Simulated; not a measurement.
## Sn: geometry relaxation (part 1 of 2)

Sn (slab, 8 atoms in the cell), computed with DFT PBE, scalar-relativistic, plane waves, PAW, no spin polarisation.

The structure derives from an entry of the Crystallography Open Database. It belongs to a series of runs on one base structure; here: (1 0 0) slab, atoms relaxed.

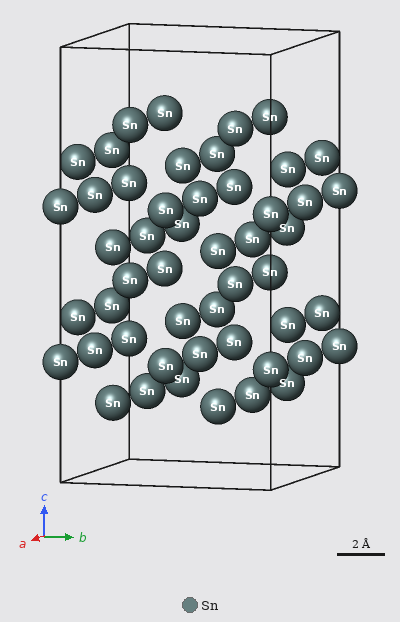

Figure 1. The structure as given in the input (spheres-only view of the 2 × 2 repeat of the cell, with the vacuum cut short, seen slightly off an axis). An atom can appear more than once, as a periodic image.

Key numbers

| quantity | value |
| --- | --- |
| outcome | converged |
| electrons treated | 112 |
| free energy | −48191.2849 eV |
| work function, top face | 4.52 eV |
| work function, bottom face | 4.52 eV |
| Fermi energy | 1.067 eV |
| gap on the k-point mesh | none (metallic) |
| final volume | 590.35 Å³ |
| work function (upper face) | 4.52 eV |
| largest force (length of the vector) at the end | 0.010 eV/Å |
| hardware | 1 thread of Intel Xeon @ 2.50GHz (Skylake/Cascade Lake), 192 GiB of memory available, shared host |
| wall time | 6.3 min |
| peak memory | 1.1 GiB |

Notes

The program warns: the exchange-correlation potential is rough where the density is thin.

The input
```yaml
crystal:
  lattice:
    - [4.7067116633, 0.0, 0.0]
    - [0.0, 4.7067116633, 0.0]
    - [0.0, 0.0, 26.6485170697]
  atoms:
    - { symbol: Sn, position: [0.0, 0.5, 0.2814415519] }
    - { symbol: Sn, position: [0.0, 0.0, 0.3438868228] }
    - { symbol: Sn, position: [0.5, 0.0, 0.4063320937] }
    - { symbol: Sn, position: [0.5, 0.5, 0.4687773646] }
    - { symbol: Sn, position: [0.0, 0.5, 0.5312226354] }
    - { symbol: Sn, position: [0.0, 0.0, 0.5936679063] }
    - { symbol: Sn, position: [0.5, 0.0, 0.6561131772] }
    - { symbol: Sn, position: [0.5, 0.5, 0.7185584481] }
basis:
  ecutwfc: 420
kpoints:
  mp_grid: { grid: [8, 8, 1] }
hamiltonian:
  xc: pbe
scf:
  occupations: { method: gaussian, width: 0.1 }
output:
  forces: true
  eigenvalues: true
  write_density: true
  write_potential: true
  elf: true
  volumetric_format: npy
relax:
  adjacent_minimum: "off"
  f_tol: 0.02
  max_steps: 60
efield:
  axis: 3
  dipole_correction: true
  ramp_width: 0.04
```

Run as:
```bash
dft run input.yaml --threads 1 --pin off --max-ram 2560MiB --backend cpu --events-out ev --progress --plain --runs-dir out
```

Output
```
Engine: dft, x86_64-unknown-linux-gnu
Pseudopotentials: kind: paw
Pseudopotential: Sn, paw, valence charge 14, recommended cutoff 420 eV (normal), Sn.paw
Functional definition: PBE
  parameter kappa = 0.804
  parameter beta = 0.06672455060314922
  exchange = pbe_x(kappa = kappa, mu = beta*pi^2/3)
  correlation = pbe_c(beta = beta)
Crystal: 8 atoms, lattice volume = 590.348 Å³
Basis set: ecut = 420 eV, 11497 PW (Γ), exchange–correlation on 64×64×360 points (8 copies of the dense FFT grid, shifted against one another)
Bands: 68, of which v1, the nominal top of the filled ones, is band 56 counted from 1 (55 counted from 0)
Symmetry: 4 space group operations
k-points: 25 of 64
Non-local potential: Sn, projectors of the file, l = 0: 2, l = 1: 2, l = 2: 2, l = 3: 2
PAW form: soft (Blöchl's): semilocal exchange-correlation on the pseudo side does not see the compensation charge
PAW one-centre angular grid: Sn, 590 points (default); XC on 64 Gauss nodes
Initial density: superposition of atomic densities (neutral atoms: chi_scale 0, normalization atom), corrected by the library's trained network
Initial wavefunctions: pseudopotential atomic-orbital guess
Functional: x = pbe(κ = 0.804, μ = 0.2195149727645171), c = pbe(β = 0.06672455060314922)
SCF iter   1: F=—  HF=-48191.286557 eV  |F-HF|=—  |Δ(HF+E_count)|=         —  Δρ=1.41e-3  dr2=3.34e-2  ethr=1.77e-3  p=0.000 e·Å  D=1.70e-13 V/Å  ΔV_dip=-0.00 eV  dr2_dipole=4.00e-8  V_vac-E_F(+/−)=4.51/4.51 eV  ⟨swp⟩=7.1  Hψ=7597  notcnv=0  defer=11
efield: sawtooth ramp at fractional position 0.9800 (placed from the atoms, in the widest stretch of the axis that holds none; the zero of the levels goes with the place), width 0.0400; the density the first Hamiltonian is built on has a dipole p = 0.000 e·Å; the dipole correction subtracts the counter field D = 1.70e-13 V/Å, which shifts the + side's vacuum level by -0.00 eV against the − side's; the planar-averaged density in the ramp window peaks in size at 5.7e-6 e/Å³
preconditioner: auto → LDOS  [metal: Δε(μ)=0.006 eV  Ē_g=18.867 eV  σ=0.100 eV  W_gap=0.03  n_scr=96 (ndim 8)  ℏωp=16.2 eV  f_vac=0.462  D(μ)=6.79/eV (n_scr^D=32)  β→1.0]
SCF iter   2: F=—  HF=-48191.281542 eV  |F-HF|=—  |Δ(HF+E_count)|=   5.02e-3  Δρ=5.71e-4  dr2=3.83e-3  ethr=2.98e-5  p=-0.000 e·Å  D=-2.70e-6 V/Å  ΔV_dip=0.00 eV  dr2_dipole=4.38e-8  V_vac-E_F(+/−)=4.52/4.52 eV  ⟨swp⟩=2.4  Hψ=2884  notcnv=0  defer=49
SCF iter   3: F=—  HF=-48191.282554 eV  |F-HF|=—  |Δ(HF+E_count)|=   1.01e-3  Δρ=3.75e-4  dr2=2.09e-3  ethr=3.42e-6  p=-0.000 e·Å  D=-5.62e-7 V/Å  ΔV_dip=0.00 eV  dr2_dipole=2.48e-10  V_vac-E_F(+/−)=4.52/4.52 eV  ⟨swp⟩=2.0  Hψ=2977  notcnv=0  defer=49
SCF iter   4: F=—  HF=-48191.282290 eV  |F-HF|=—  |Δ(HF+E_count)|=   2.64e-4  Δρ=1.39e-4  dr2=2.65e-4  ethr=1.87e-6  p=-0.000 e·Å  D=-4.47e-7 V/Å  ΔV_dip=0.00 eV  dr2_dipole=1.76e-10  V_vac-E_F(+/−)=4.52/4.52 eV  ⟨swp⟩=2.0  Hψ=2974  notcnv=0  defer=49
SCF iter   5: F=—  HF=-48191.282313 eV  |F-HF|=—  |Δ(HF+E_count)|=   2.33e-5  Δρ=3.52e-5  dr2=6.18e-5  ethr=2.37e-7  p=-0.000 e·Å  D=-1.16e-7 V/Å  ΔV_dip=0.00 eV  dr2_dipole=9.01e-11  V_vac-E_F(+/−)=4.52/4.52 eV  ⟨swp⟩=2.1  Hψ=2877  notcnv=0  defer=49
SCF iter   6: F=-48191.282326 eV  HF=-48191.282328 eV  |F-HF|=2.31e-6  |Δ(HF+E_count)|=   1.51e-5  Δρ=1.47e-5  dr2=3.28e-6  ethr=8.93e-9  p=-0.000 e·Å  D=-2.57e-8 V/Å  ΔV_dip=0.00 eV  dr2_dipole=4.65e-11  V_vac-E_F(+/−)=4.52/4.52 eV  ⟨swp⟩=18.8  Hψ=16715  notcnv=0
SCF 1 converged in 6 iterations: F = -48191.282326 eV  dr2 = 3.28e-6
  greatest PAW one-centre occupation: 0.991 electrons in one spin orbital (limit 2), on the Sn atom at site 0 (counted from 0), in its partial waves of l = 2
relax step   1: F+E_penalty+E_count = -48191.28232563 eV  Δ(F+E_penalty+E_count) = +0.000e0 eV  max|allowed force component| = 8.822e-2 eV/Å  Δτ_max = 0.0000 Å  (6 SCF iters, dr2 threshold 1.00e-5 eV, accepted)
Initial density: handed on by an earlier stage of this run
Initial wavefunctions: those handed on with the density
iter 1 solved again at ethr=3.25e-6 eV; its pass at ethr=3.10e-3 eV (dr2=3.64e-3 eV) is discarded
SCF iter   1: F=—  HF=-48191.283777 eV  |F-HF|=—  |Δ(HF+E_count)|=         —  Δρ=7.42e-4  dr2=3.78e-3  ethr=3.25e-6  p=-0.000 e·Å  D=-2.57e-8 V/Å  ΔV_dip=0.00 eV  dr2_dipole=4.75e-11  V_vac-E_F(+/−)=4.52/4.52 eV  ⟨swp⟩=2.4  Hψ=5000  notcnv=0  defer=129
efield: sawtooth ramp at fractional position 0.9800 (handed on by an earlier solve), width 0.0400; the density the first Hamiltonian is built on has a dipole p = -0.000 e·Å; the dipole correction subtracts the counter field D = -2.57e-8 V/Å, which shifts the + side's vacuum level by +0.00 eV against the − side's; the planar-averaged density in the ramp window peaks in size at 3.0e-7 e/Å³
preconditioner: auto → LDOS  [metal: Δε(μ)=0.019 eV  Ē_g=18.852 eV  σ=0.100 eV  W_gap=0.10  n_scr=96 (ndim 8)  ℏωp=16.2 eV  f_vac=0.458  D(μ)=6.93/eV (n_scr^D=32)  β→1.0]
SCF iter   2: F=—  HF=-48191.283361 eV  |F-HF|=—  |Δ(HF+E_count)|=   4.16e-4  Δρ=2.34e-4  dr2=5.96e-4  ethr=3.25e-6  p=0.000 e·Å  D=6.32e-8 V/Å  ΔV_dip=-0.00 eV  dr2_dipole=5.66e-12  V_vac-E_F(+/−)=4.52/4.52 eV  ⟨swp⟩=2.0  Hψ=2760  notcnv=0  defer=129
SCF iter   3: F=—  HF=-48191.283452 eV  |F-HF|=—  |Δ(HF+E_count)|=   9.11e-5  Δρ=1.66e-4  dr2=2.85e-4  ethr=5.32e-7  p=0.000 e·Å  D=4.37e-8 V/Å  ΔV_dip=-0.00 eV  dr2_dipole=2.23e-13  V_vac-E_F(+/−)=4.52/4.52 eV  ⟨swp⟩=2.0  Hψ=2841  notcnv=0  defer=129
SCF iter   4: F=—  HF=-48191.283441 eV  |F-HF|=—  |Δ(HF+E_count)|=   1.13e-5  Δρ=3.55e-5  dr2=3.56e-5  ethr=2.55e-7  p=0.000 e·Å  D=2.06e-8 V/Å  ΔV_dip=-0.00 eV  dr2_dipole=1.39e-13  V_vac-E_F(+/−)=4.52/4.52 eV  ⟨swp⟩=2.0  Hψ=2820  notcnv=0  defer=129
SCF iter   5: F=—  HF=-48191.283447 eV  |F-HF|=—  |Δ(HF+E_count)|=   6.95e-6  Δρ=1.07e-5  dr2=1.86e-6  ethr=3.18e-8  p=0.000 e·Å  D=2.06e-8 V/Å  ΔV_dip=-0.00 eV  dr2_dipole=9.20e-14  V_vac-E_F(+/−)=4.52/4.52 eV  ⟨swp⟩=2.0  Hψ=1801  notcnv=0  defer=129
SCF iter   6: F=-48191.283448 eV  HF=-48191.283448 eV  |F-HF|=3.85e-8  |Δ(HF+E_count)|=   7.67e-7  Δρ=5.10e-6  dr2=2.74e-7  ethr=4.34e-10  p=0.000 e·Å  D=7.55e-9 V/Å  ΔV_dip=-0.00 eV  dr2_dipole=1.14e-14  V_vac-E_F(+/−)=4.52/4.52 eV  ⟨swp⟩=19.8  Hψ=14729  notcnv=0
SCF 2 converged in 6 iterations: F = -48191.283448 eV  dr2 = 2.74e-7
relax step   2: F+E_penalty+E_count = -48191.28344830 eV  Δ(F+E_penalty+E_count) = -1.123e-3 eV  max|allowed force component| = 8.056e-2 eV/Å  Δτ_max = 0.0507 Å  (6 SCF iters, dr2 threshold 4.86e-7 eV, accepted)
SCF iter   1: F=—  HF=-48191.284846 eV  |F-HF|=—  |Δ(HF+E_count)|=         —  Δρ=2.84e-4  dr2=3.78e-4  ethr=4.39e-6  p=0.000 e·Å  D=7.55e-9 V/Å  ΔV_dip=-0.00 eV  dr2_dipole=1.08e-12  V_vac-E_F(+/−)=4.51/4.51 eV  ⟨swp⟩=3.1  Hψ=3957  notcnv=0  defer=130
efield: sawtooth ramp at fractional position 0.9800 (handed on by an earlier solve), width 0.0400; the density the first Hamiltonian is built on has a dipole p = 0.000 e·Å; the dipole correction subtracts the counter field D = 7.55e-9 V/Å, which shifts the + side's vacuum level by -0.00 eV against the − side's; the planar-averaged density in the ramp window peaks in size at 3.7e-7 e/Å³
preconditioner: auto → LDOS  [metal: Δε(μ)=0.003 eV  Ē_g=18.864 eV  σ=0.100 eV  W_gap=0.02  n_scr=96 (ndim 8)  ℏωp=16.2 eV  f_vac=0.459  D(μ)=6.89/eV (n_scr^D=32)  β→1.0]
SCF iter   2: F=—  HF=-48191.284859 eV  |F-HF|=—  |Δ(HF+E_count)|=   1.32e-5  Δρ=8.99e-5  dr2=8.39e-5  ethr=3.37e-7  p=-0.000 e·Å  D=-4.91e-8 V/Å  ΔV_dip=0.00 eV  dr2_dipole=8.11e-13  V_vac-E_F(+/−)=4.51/4.51 eV  ⟨swp⟩=2.0  Hψ=3188  notcnv=0  defer=130
SCF iter   3: F=—  HF=-48191.284866 eV  |F-HF|=—  |Δ(HF+E_count)|=   7.52e-6  Δρ=5.42e-5  dr2=2.96e-5  ethr=7.49e-8  p=-0.000 e·Å  D=-3.15e-8 V/Å  ΔV_dip=0.00 eV  dr2_dipole=3.33e-14  V_vac-E_F(+/−)=4.51/4.51 eV  ⟨swp⟩=2.0  Hψ=2869  notcnv=0  defer=130
SCF iter   4: F=—  HF=-48191.284861 eV  |F-HF|=—  |Δ(HF+E_count)|=   5.76e-6  Δρ=1.24e-5  dr2=4.39e-6  ethr=2.64e-8  p=-0.000 e·Å  D=-1.38e-8 V/Å  ΔV_dip=0.00 eV  dr2_dipole=3.46e-15  V_vac-E_F(+/−)=4.51/4.51 eV  ⟨swp⟩=2.0  Hψ=2781  notcnv=0  defer=130
SCF iter   5: F=—  HF=-48191.284861 eV  |F-HF|=—  |Δ(HF+E_count)|=   5.67e-7  Δρ=4.79e-6  dr2=5.90e-7  ethr=3.92e-9  p=-0.000 e·Å  D=-9.25e-9 V/Å  ΔV_dip=0.00 eV  dr2_dipole=1.79e-15  V_vac-E_F(+/−)=4.51/4.51 eV  ⟨swp⟩=2.0  Hψ=1760  notcnv=0  defer=130
SCF iter   6: F=-48191.284861 eV  HF=-48191.284861 eV  |F-HF|=2.50e-8  |Δ(HF+E_count)|=   8.75e-8  Δρ=1.67e-6  dr2=5.71e-8  ethr=3.62e-10  p=-0.000 e·Å  D=-2.02e-9 V/Å  ΔV_dip=0.00 eV  dr2_dipole=5.31e-15  V_vac-E_F(+/−)=4.51/4.51 eV  ⟨swp⟩=18.4  Hψ=14136  notcnv=0
SCF 3 converged in 6 iterations: F = -48191.284861 eV  dr2 = 5.71e-8
  greatest PAW one-centre occupation: 0.991 electrons in one spin orbital (limit 2), on the Sn atom at site 7 (counted from 0), in its partial waves of l = 2
relax step   3: F+E_penalty+E_count = -48191.28486113 eV  Δ(F+E_penalty+E_count) = -1.413e-3 eV  max|allowed force component| = 1.007e-2 eV/Å  Δτ_max = 0.0161 Å  (6 SCF iters, dr2 threshold 4.06e-7 eV, accepted)
iter 1 solved again at ethr=5.26e-11 eV; its pass at ethr=3.10e-3 eV (dr2=5.89e-8 eV) is discarded
SCF iter   1: F=—  HF=-48191.284849 eV  |F-HF|=—  |Δ(HF+E_count)|=         —  Δρ=1.68e-6  dr2=5.87e-8  ethr=5.26e-11  p=-0.000 e·Å  D=-2.02e-9 V/Å  ΔV_dip=0.00 eV  dr2_dipole=5.31e-15  V_vac-E_F(+/−)=4.51/4.51 eV  ⟨swp⟩=1.0  Hψ=4150  notcnv=0
efield: sawtooth ramp at fractional position 0.9800 (handed on by an earlier solve), width 0.0400; the density the first Hamiltonian is built on has a dipole p = -0.000 e·Å; the dipole correction subtracts the counter field D = -2.02e-9 V/Å, which shifts the + side's vacuum level by +0.00 eV against the − side's; the planar-averaged density in the ramp window peaks in size at 3.1e-7 e/Å³
preconditioner: auto → LDOS  [metal: Δε(μ)=0.003 eV  Ē_g=18.862 eV  σ=0.100 eV  W_gap=0.02  n_scr=96 (ndim 8)  ℏωp=16.2 eV  f_vac=0.459  D(μ)=6.89/eV (n_scr^D=32)  β→1.0]
SCF iter   2: F=-48191.284861 eV  HF=-48191.284861 eV  |F-HF|=8.67e-9  |Δ(HF+E_count)|=   1.20e-5  Δρ=1.23e-6  dr2=1.37e-8  ethr=5.24e-11  p=-0.000 e·Å  D=-2.08e-9 V/Å  ΔV_dip=0.00 eV  dr2_dipole=5.47e-15  V_vac-E_F(+/−)=4.51/4.51 eV  ⟨swp⟩=9.4  Hψ=11159  notcnv=0
SCF 4 converged in 2 iterations: F = -48191.284861 eV  dr2 = 1.37e-8
relax step   4: F+E_penalty+E_count = -48191.28486117 eV  Δ(F+E_penalty+E_count) = -3.763e-8 eV  max|allowed force component| = 1.008e-2 eV/Å  Δτ_max = 0.0000 Å  (2 SCF iters, accepted)
```

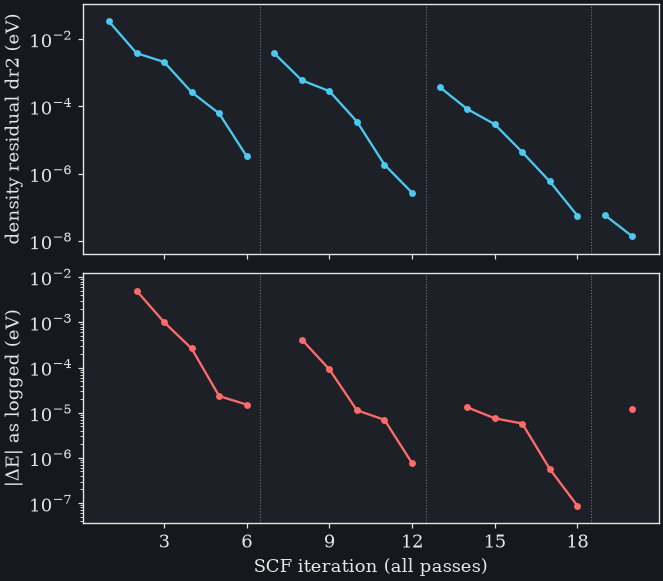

Figure 2. Convergence of the self-consistent field: density residual dr2 and size of the energy change against the SCF iteration. The dotted lines part the SCF passes of the relaxation: geometry steps, rejected trials and re-solves on a re-selected basis. The passes take 6, 6, 6 and 2 iterations.

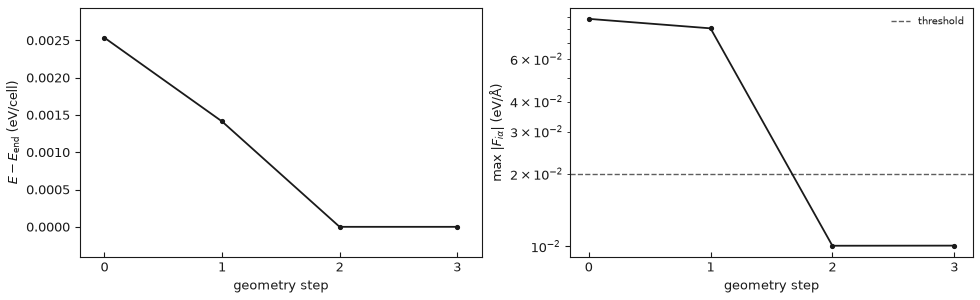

Figure 3. Progress of the relaxation, step by step (the first geometry is step 0 here and step 1 in the log).

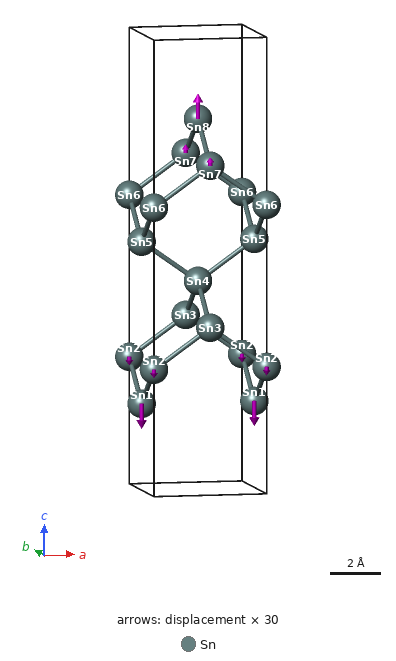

Figure 4. The starting structure with the displacements as pink arrows, magnified 30 times (ball-and-stick view of the cell of the calculation, with the vacuum cut short, seen slightly off an axis). The largest moves, 0.035 Å, are those of Sn1 and Sn8. The cell doesn't change. Among the contacts that change: Sn1–Sn2 2.882 → 2.896 Å, Sn2–Sn3 2.882 → 2.888 Å. Over 3 geometry steps the energy falls by 2.5 meV per cell of the calculation. Largest force component: 0.088 eV/Å at the start, 0.01 eV/Å at the end. (Atoms are counted from 1 in the order of the input.)
